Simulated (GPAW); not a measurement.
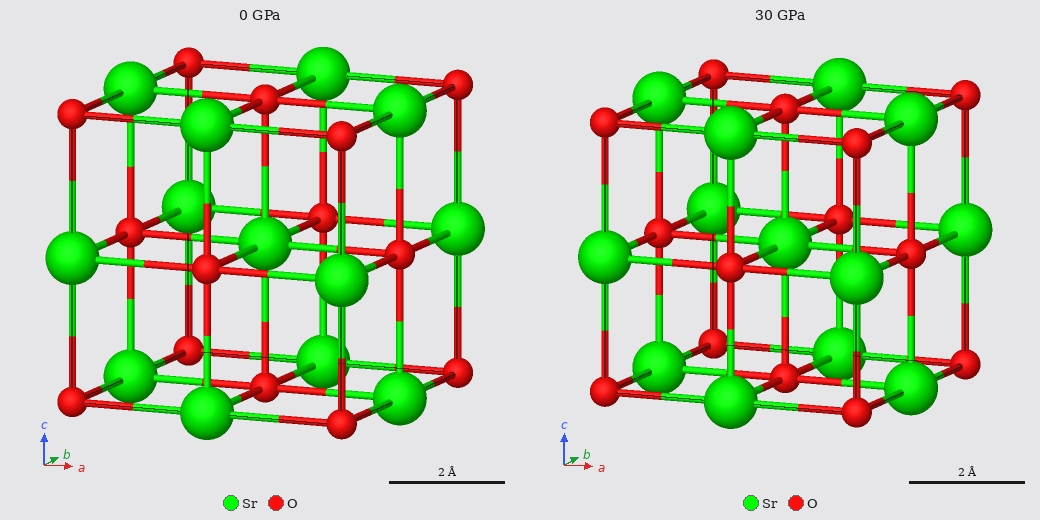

SrO, rock salt (NaCl type), space group Fm-3m (No. 225), relaxed (cell and atoms) under a series of hydrostatic pressures; the conventional cell is drawn at the lowest and the highest, to one scale (sticks follow a distance rule). The start was a structure as deposited in the Crystallography Open Database.

Alike in all runs: GPAW 26.7.0; functional PBEsol; potentials PAW data sets generated in the run's folder for this functional; cutoff 800 eV; k mesh 9 × 9 × 9 on the run's cell of 2 atoms; occupations fermi-dirac, width 0.05 eV; no spin polarisation; no spin-orbit coupling.

```tsv
pressure (GPa)	volume (Å³/atom)	a (Å)
0.0	16.901	5.133
2.0	16.556	5.097
5.0	16.115	5.052
9.9	15.494	4.986
20.0	?	?
30.0	13.809	4.798
```

Q: What equation of state do the given rows imply, and what volume does it predict for the missing row?

A: The fit gives V0 = 16.90 Å³/atom, B0 = 94 GPa and B0′ = 4.5, which puts the volume at 20.0 GPa at 14.53 Å³/atom. The run gave volume 14.529 Å³/atom; a 4.880 Å.

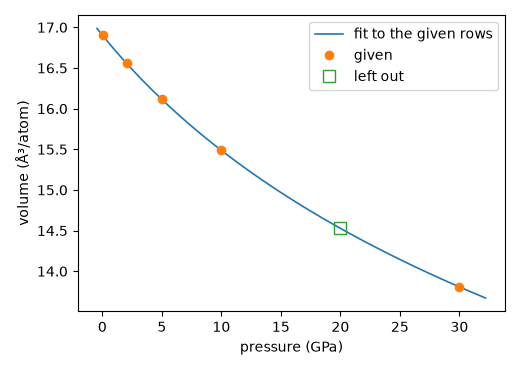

Volume against pressure, with the fit. The structure was kept in its own symmetry, so a change to another phase within this range wouldn't be seen. The gaps aren't listed, since this mesh can miss the band edges.

Caveat: the grids may change between steps.

Cost: 6 timed runs behind this (PBEsol cell relaxation; inputs of 2 atoms) took 17 to 66 s of wall time each (median 53 s), on one thread of Arm Neoverse V2. The hosts were shared with other jobs.
